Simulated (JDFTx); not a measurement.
# Geometry relaxation of Ca (part 1 of 2)

Ca (Fm-3m, 1 atom in the cell), computed with Kohn-Sham DFT of a periodic cell, PBE, SG15-PBE-1.2, no spin polarisation (JDFTx 1.7.0 (patched build)).

The structure derives from an entry of the Crystallography Open Database.

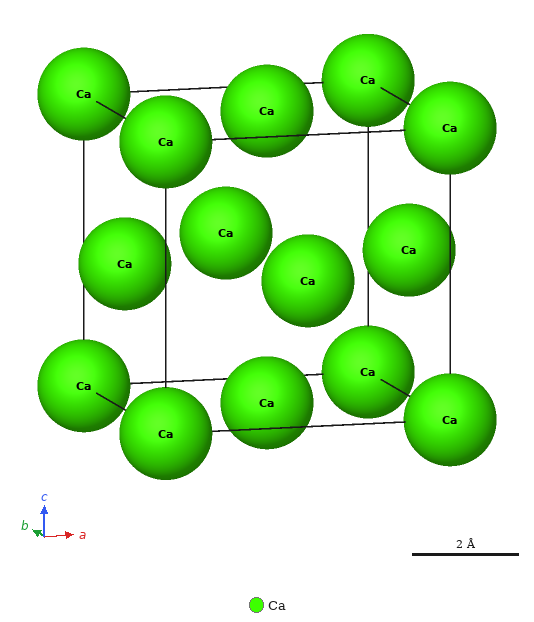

The input geometry (spheres-only view of the cell 4 times as large as that of the calculation, set on its symmetry axes, seen slightly off an axis). An atom can appear more than once, as a periodic image.

### Summary

```tsv
quantity	value
outcome	converged
space group (tolerance 0.01 Å)	Fm-3m (225)
electrons treated	10
free energy	−1003.4803 eV
Fermi energy	5.096 eV
gap on the k-point mesh	none (metallic)
pressure	0.00 GPa
final volume	42.52 Å³
largest force (length of the vector) at the end	under 0.001 eV/Å
final cell	a = 3.918 Å, b = 3.918 Å, c = 3.918 Å, α = 60.00°, β = 60.00°, γ = 60.00°
hardware	1 thread of AMD EPYC (Zen 5), 32 GiB of memory available, shared host
```

Points of doubt noted for this run: coarse mesh. The k-point mesh is coarse for a cell of this size, so the results may not be converged.

### The input
```
lattice \
    0.0000000000     5.2802727374     5.2802727374 \
    5.2802727374     0.0000000000     5.2802727374 \
    5.2802727374     5.2802727374     0.0000000000
coords-type Cartesian
ion Ca     0.0000000000     0.0000000000     0.0000000000 1

ion-species pseudo/Ca.upf
elec-cutoff 40
elec-ex-corr gga-PBE
kpoint-folding 4 4 4
elec-smearing Fermi 0.0018374661
elec-n-bands 10
electronic-SCF nIterations 100 energyDiffThreshold 1e-09
electronic-minimize nIterations 30 energyDiffThreshold 1e-7
forces-output-coords Cartesian
lattice-minimize nIterations 40 energyDiffThreshold 1e-6

dump-name run.$VAR
dump End Ecomponents EigStats BandEigs Kpoints Forces Stress ElecDensity KEdensity
```

Launched with:
```bash
jdftx -c 1 -i Ca.in -o Ca.out
```

### The program's output
```
*************** JDFTx 1.7.0 (patched build) ***************

Input parsed successfully to the following command list (including defaults):
[... the input with its defaults ...]

---------- Setting up symmetries ----------

Found 48 point-group symmetries of the bravais lattice
Found 48 space-group symmetries with basis
Applied RMS atom displacement 0 bohrs to make symmetries exact.

---------- Initializing the Grid ----------
R =
[            0      5.28027      5.28027  ]
[      5.28027            0      5.28027  ]
[      5.28027      5.28027            0  ]
unit cell volume = 294.442
G =
[  -0.594968   0.594968   0.594968  ]
[   0.594968  -0.594968   0.594968  ]
[   0.594968   0.594968  -0.594968  ]
Minimum fftbox size, Smin = [  44  44  44  ]
Chosen fftbox size, S = [  48  48  48  ]

---------- Exchange Correlation functional ----------
Initalized PBE GGA exchange.
Initalized PBE GGA correlation.

---------- Setting up pseudopotentials ----------
Width of ionic core gaussian charges (only for fluid interactions / plotting) set to 0

Reading pseudopotential file 'pseudo/Ca.upf':
  'Ca' pseudopotential, 'PBE' functional
  Generated using ONCVPSP code by D. R. Hamann
  10 valence electrons, 0 orbitals, 6 projectors, 602 radial grid points, with lMax = 2
  Core radius for overlap checks: 2.06 bohrs.

Initialized 1 species with 1 total atoms.

Folded 1 k-points by 4x4x4 to 64 k-points.

---------- Setting up k-points, bands, fillings ----------
Reduced to 8 k-points under symmetry.
Computing the number of bands and number of electrons
Calculating initial fillings.
nElectrons:  10.000000   nBands: 10   nStates: 8

----- Setting up reduced wavefunction bases (one per k-point) -----
average nbasis = 3559.641 , ideal nbasis = 3557.812

---------- Setting up ewald sum ----------
Optimum gaussian width for ewald sums = 2.691898 bohr.
Real space sum over 2197 unit cells with max indices [  6  6  6  ]
Reciprocal space sum over 2197 terms with max indices [  6  6  6  ]

---------- Allocating electronic variables ----------
Initializing wave functions:  (No orbitals for LCAO)  bandwidth-limited random numbers

--------- Lattice Minimization ---------

Setting the auxilliary hamiltonian equal to the subspace hamiltonian.

-------- Electronic minimization -----------
Will mix electronic density at each iteration.
	FillingsUpdate:  mu: +0.507941952  nElectrons: 10.000000
	FillingsUpdate:  mu: -0.738499493  nElectrons: 10.000000
SCF: Cycle:  0   F: -34.824474378015317   dF: -1.584e+01   |Residual|: 1.808e+00   |deigs|: 1.785e+00
	FillingsUpdate:  mu: -0.826719278  nElectrons: 10.000000
SCF: Cycle:  1   F: -34.664047545629217   dF: +1.604e-01   |Residual|: 1.718e+00   |deigs|: 3.465e-01
	FillingsUpdate:  mu: +0.119729450  nElectrons: 10.000000
SCF: Cycle:  2   F: -36.621309328828836   dF: -1.957e+00   |Residual|: 3.227e-01   |deigs|: 1.044e+00
	FillingsUpdate:  mu: +0.225486376  nElectrons: 10.000000
SCF: Cycle:  3   F: -36.583588828871854   dF: +3.772e-02   |Residual|: 7.098e-01   |deigs|: 4.011e-01
	FillingsUpdate:  mu: +0.182755639  nElectrons: 10.000000
SCF: Cycle:  4   F: -36.873380786255701   dF: -2.898e-01   |Residual|: 7.033e-02   |deigs|: 2.528e-01
	FillingsUpdate:  mu: +0.149738398  nElectrons: 10.000000
SCF: Cycle:  5   F: -36.824158351541932   dF: +4.922e-02   |Residual|: 2.381e-01   |deigs|: 9.911e-02
	FillingsUpdate:  mu: +0.184638924  nElectrons: 10.000000
SCF: Cycle:  6   F: -36.876292809719303   dF: -5.213e-02   |Residual|: 6.525e-02   |deigs|: 1.063e-01
	FillingsUpdate:  mu: +0.183020193  nElectrons: 10.000000
SCF: Cycle:  7   F: -36.877013198829040   dF: -7.204e-04   |Residual|: 3.021e-02   |deigs|: 1.777e-03
	FillingsUpdate:  mu: +0.183288643  nElectrons: 10.000000
SCF: Cycle:  8   F: -36.877098997387073   dF: -8.580e-05   |Residual|: 2.041e-02   |deigs|: 2.335e-03
	FillingsUpdate:  mu: +0.178367728  nElectrons: 10.000000
SCF: Cycle:  9   F: -36.876113227151521   dF: +9.858e-04   |Residual|: 5.253e-02   |deigs|: 1.889e-02
	FillingsUpdate:  mu: +0.180591966  nElectrons: 10.000000
SCF: Cycle: 10   F: -36.877090607231551   dF: -9.774e-04   |Residual|: 1.017e-02   |deigs|: 1.185e-02
	FillingsUpdate:  mu: +0.180916061  nElectrons: 10.000000
SCF: Cycle: 11   F: -36.877143736373206   dF: -5.313e-05   |Residual|: 5.112e-03   |deigs|: 1.539e-03
	FillingsUpdate:  mu: +0.181068841  nElectrons: 10.000000
SCF: Cycle: 12   F: -36.877155648266758   dF: -1.191e-05   |Residual|: 2.732e-03   |deigs|: 7.524e-04
	FillingsUpdate:  mu: +0.181095006  nElectrons: 10.000000
SCF: Cycle: 13   F: -36.877157439334219   dF: -1.791e-06   |Residual|: 1.770e-03   |deigs|: 1.881e-04
	FillingsUpdate:  mu: +0.181201976  nElectrons: 10.000000
SCF: Cycle: 14   F: -36.877159424101279   dF: -1.985e-06   |Residual|: 1.015e-03   |deigs|: 4.850e-04
	FillingsUpdate:  mu: +0.181240671  nElectrons: 10.000000
SCF: Cycle: 15   F: -36.877159881167081   dF: -4.571e-07   |Residual|: 5.656e-04   |deigs|: 1.977e-04
	FillingsUpdate:  mu: +0.181190377  nElectrons: 10.000000
SCF: Cycle: 16   F: -36.877159811360897   dF: +6.981e-08   |Residual|: 6.715e-04   |deigs|: 2.468e-04
	FillingsUpdate:  mu: +0.181208850  nElectrons: 10.000000
SCF: Cycle: 17   F: -36.877159970454102   dF: -1.591e-07   |Residual|: 4.805e-04   |deigs|: 1.491e-04
	FillingsUpdate:  mu: +0.181254123  nElectrons: 10.000000
SCF: Cycle: 18   F: -36.877160039395804   dF: -6.894e-08   |Residual|: 3.224e-04   |deigs|: 3.776e-04
	FillingsUpdate:  mu: +0.181232866  nElectrons: 10.000000
SCF: Cycle: 19   F: -36.877160080410178   dF: -4.101e-08   |Residual|: 5.526e-05   |deigs|: 1.850e-04
	FillingsUpdate:  mu: +0.181238114  nElectrons: 10.000000
SCF: Cycle: 20   F: -36.877160081189345   dF: -7.792e-10   |Residual|: 5.666e-05   |deigs|: 1.044e-04
	FillingsUpdate:  mu: +0.181235958  nElectrons: 10.000000
SCF: Cycle: 21   F: -36.877160082132981   dF: -9.436e-10   |Residual|: 3.404e-05   |deigs|: 1.663e-04
SCF: Converged (|Delta E|<1.000000e-09 for 2 iters).

Setting wave functions to eigenvectors of Hamiltonian
# Lattice vectors:
R =
[            0      5.28027      5.28027  ]
[      5.28027            0      5.28027  ]
[      5.28027      5.28027            0  ]
unit cell volume = 294.442

# Strain tensor in Cartesian coordinates:
[            0            0            0  ]
[            0            0            0  ]
[            0            0            0  ]

# Stress tensor in Cartesian coordinates [Eh/a0^3]:
[  1.53739e-05            0            0  ]
[            0  1.53739e-05            0  ]
[            0            0  1.53739e-05  ]

# Ionic positions in cartesian coordinates:
ion Ca   0.000000000000000   0.000000000000000   0.000000000000000 1

# Forces in Cartesian coordinates:
force Ca   0.000000000000000  -0.000000000000000   0.000000000000000 1

# Energy components:
   Eewald =      -21.7075059477485617
       EH =       10.1236446372839097
     Eloc =      -27.6292756058349411
      Enl =       -5.3524553588355603
      Exc =       -5.0518716959190968
       KE =       12.7405801863135650
-------------------------------------
     Etot =      -36.8768837847406843
       TS =        0.0002762973922966
-------------------------------------
        F =      -36.8771600821329812

LatticeMinimize: Iter:   0  F: -36.877160082132981  |grad|_K:  1.179e-03

-------- Electronic minimization -----------
Will mix electronic density at each iteration.
	FillingsUpdate:  mu: +0.181235958  nElectrons: 10.000000
	FillingsUpdate:  mu: +0.181343108  nElectrons: 10.000000
SCF: Cycle:  0   F: -36.877161309932049   dF: -2.620e-07   |Residual|: 5.490e-04   |deigs|: 1.002e-04
	FillingsUpdate:  mu: +0.181319500  nElectrons: 10.000000
SCF: Cycle:  1   F: -36.877161455714052   dF: -1.458e-07   |Residual|: 2.276e-04   |deigs|: 1.438e-04
	FillingsUpdate:  mu: +0.181303477  nElectrons: 10.000000
SCF: Cycle:  2   F: -36.877161487090412   dF: -3.138e-08   |Residual|: 3.198e-05   |deigs|: 9.384e-05
	FillingsUpdate:  mu: +0.181305669  nElectrons: 10.000000
SCF: Cycle:  3   F: -36.877161488708815   dF: -1.618e-09   |Residual|: 7.596e-06   |deigs|: 3.637e-05
	FillingsUpdate:  mu: +0.181305123  nElectrons: 10.000000
SCF: Cycle:  4   F: -36.877161489147930   dF: -4.391e-10   |Residual|: 1.242e-06   |deigs|: 9.370e-05
	FillingsUpdate:  mu: +0.181305170  nElectrons: 10.000000
SCF: Cycle:  5   F: -36.877161489264338   dF: -1.164e-10   |Residual|: 9.234e-07   |deigs|: 4.813e-05
SCF: Converged (|Delta E|<1.000000e-09 for 2 iters).

Setting wave functions to eigenvectors of Hamiltonian
LatticeMinimize: 	Wolfe criterion not satisfied: alpha: 1  (E-E0)/|gdotd0|: -1.01309  gdotd/gdotd0: 1.00797 (taking cubic step)

-------- Electronic minimization -----------
Will mix electronic density at each iteration.
	FillingsUpdate:  mu: +0.181305170  nElectrons: 10.000000
	FillingsUpdate:  mu: +0.181526051  nElectrons: 10.000000
SCF: Cycle:  0   F: -36.877163481600377   dF: -1.100e-06   |Residual|: 1.132e-03   |deigs|: 1.793e-05
	FillingsUpdate:  mu: +0.181476916  nElectrons: 10.000000
SCF: Cycle:  1   F: -36.877164108955363   dF: -6.274e-07   |Residual|: 4.685e-04   |deigs|: 2.396e-04
	FillingsUpdate:  mu: +0.181443743  nElectrons: 10.000000
SCF: Cycle:  2   F: -36.877164244281467   dF: -1.353e-07   |Residual|: 6.676e-05   |deigs|: 1.579e-04
	FillingsUpdate:  mu: +0.181448421  nElectrons: 10.000000
SCF: Cycle:  3   F: -36.877164251030266   dF: -6.749e-09   |Residual|: 1.613e-05   |deigs|: 2.383e-05
	FillingsUpdate:  mu: +0.181447245  nElectrons: 10.000000
SCF: Cycle:  4   F: -36.877164252533163   dF: -1.503e-09   |Residual|: 3.276e-06   |deigs|: 1.321e-05
	FillingsUpdate:  mu: +0.181447162  nElectrons: 10.000000
SCF: Cycle:  5   F: -36.877164253172730   dF: -6.396e-10   |Residual|: 2.306e-06   |deigs|: 6.280e-06
	FillingsUpdate:  mu: +0.181447741  nElectrons: 10.000000
SCF: Cycle:  6   F: -36.877164253263466   dF: -9.074e-11   |Residual|: 3.416e-06   |deigs|: 2.447e-06
SCF: Converged (|Delta E|<1.000000e-09 for 2 iters).

Setting wave functions to eigenvectors of Hamiltonian
LatticeMinimize: 	Wolfe criterion not satisfied: alpha: 3  (E-E0)/|gdotd0|: -3.00308  gdotd/gdotd0: 0.980696 (taking cubic step)
```
